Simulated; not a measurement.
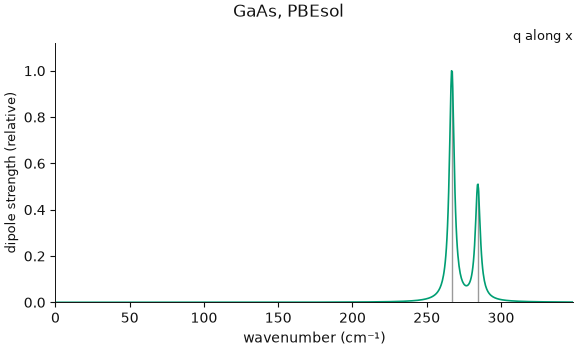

The figure shows the polar optical modes, transverse and longitudinal, approaching the zone centre along x for GaAs, space group F-43m (No. 216). Lines are broadened by Lorentzians of 4 cm⁻¹ full width; the spectrum is scaled to its strongest line.

The given structure:
```
CELL_PARAMETERS angstrom
0.00000 2.81646 2.81646
2.81646 0.00000 2.81646
2.81646 2.81646 0.00000
ATOMIC_POSITIONS crystal
Ga 0.00000 0.00000 0.00000
As 0.75000 0.75000 0.75000
```

How it was computed, with an electronic-structure code: optical phonons of an insulator on the approach to the zone centre along x, y and z with the field of polar modes, imaginary frequencies are negative; plane waves with PAW datasets. Level: PBEsol, no spin polarisation.

wave cutoff 420 eV; k mesh 12×12×12; occupations fixed; pressure 1 GPa.

Which of the stronger lines are transverse and which longitudinal?

Answer. The transverse (TO, twofold) lines lie at 266.9 and the longitudinal (LO) ones at 284.4 cm⁻¹, the same along x, y and z by the cubic symmetry.

Note: a crossing between the sampled k points may be missed; response not fully shown to be converged on the k mesh.

The PBEsol phonon run behind this took 4.2 min (wall time) on one thread of Arm Neoverse V1, with a peak memory of 1.4 GiB. The command was `dft run input.yaml --threads 1 --pin off --max-ram 3072MiB --backend cpu --events-out ev --progress --plain --runs-dir out`. The host was shared with other jobs. The program was a development build.
